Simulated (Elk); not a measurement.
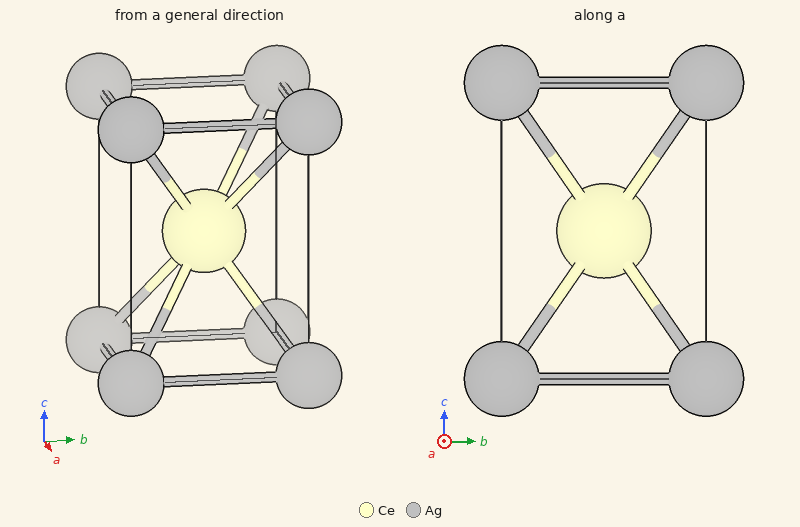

This ball-and-stick model is shown from a general direction and along the a axis. The wireframe shows the conventional unit cell.

**Which compound is drawn?**

CeAg. The cell holds 1 Ce, 1 Ag, counting shared atoms by their share.

**Space group?**

P4/mmm (No. 123), with Ce on 1d and Ag on 1a.

**What is the name of this structure type?**

CuAu (L1₀) type.

**Is the bonded network molecular, chain-like, layered or three-dimensional?**

The bonds build a three-dimensional framework.

The structure was taken from a structure listed in the Materials Project. Earlier steps of the study may have refined or changed the cell and positions. A calculation with Elk used it as input.

Timing: the Elk run behind this (2 atoms in its input) took 7 min (wall time) on one thread (processor not recorded). Command: `OMP_NUM_THREADS=1 elk`.
